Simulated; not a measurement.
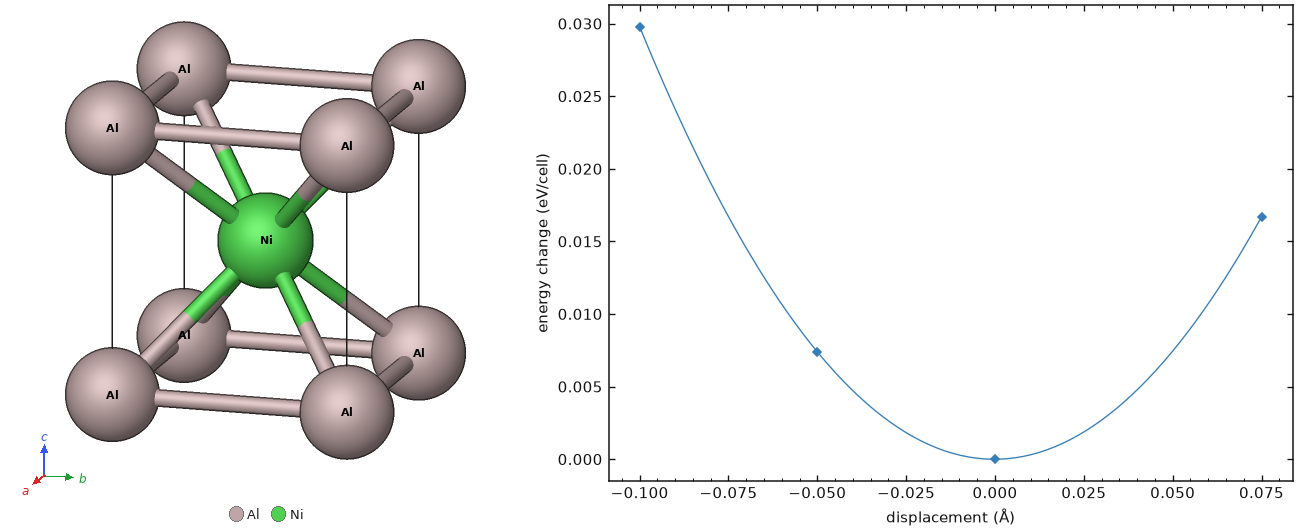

The plot gives the computed energy change against displacement for AlNi, space group Cmmm (No. 65). The cell is drawn beside the plot.

The given structure:
```yaml
crystal:
  lattice:
    - [1.93869, -1.95319, 0.00000]
    - [1.93869, 1.95319, 0.00000]
    - [0.00000, 0.00000, 3.09943]
  atoms:
    - { symbol: Al, position: [0.00000, 0.00000, 0.00000] }
    - { symbol: Ni, position: [0.50000, 0.50000, 0.50000] }
```

Computed with an electronic-structure code: all atoms of one element of a crystal moved along a line, all else fixed, by plane-wave density functional theory with PAW datasets, free energies less that of the undisturbed cell, pressure positive in compression; scalar-relativistic. Level: PBEsol, no spin polarisation.

- wave cutoff: 420 eV
- k mesh: 18×18×16
- occupations: Gaussian
- smearing width: 0.15 eV
- k shift: (0, 0, 0) (mesh steps)
- start: as given
- moved element: Ni
- direction: (1, 0, 0) (Cartesian unit vector)

From this curve and the settings, what does the calculation give for the force along the direction (sum over moved atoms) and pressure at the same points?

The force along the direction (sum over moved atoms) falls from 0.60 eV/Å at displacement −0.100 Å to −0.45 eV/Å at 0.075 Å, and changes sign near 0.000 Å. The pressure goes from 1.061 GPa at displacement −0.100 Å to 0.784 GPa at 0.075 Å, not monotonically, with a low of 0.429 GPa at 0.000 Å.

| displacement (Å) | force along the direction (sum over moved atoms) (eV/Å) | pressure (GPa) |
| --- | --- | --- |
| −0.100 | 0.60 | 1.061 |
| −0.050 | 0.30 | 0.587 |
| 0.000 | 0.00 | 0.429 |
| 0.075 | −0.45 | 0.784 |

Note: no spin polarisation, a magnetic state may lie lower; reference crystal is not relaxed.

Run times: 4 of the runs behind this (PBEsol single point; inputs of 2 atoms) needed 13 to 40 s of wall time each, on one thread of Intel Xeon Platinum 8375C (Ice Lake), where recorded. Launch command of the longest: `dft run input.yaml --threads 1 --pin off --max-ram 1228MiB --backend cpu --events-out ev --progress --plain --runs-dir out`. Some hosts were shared, so the times are rough. The program was a development build.
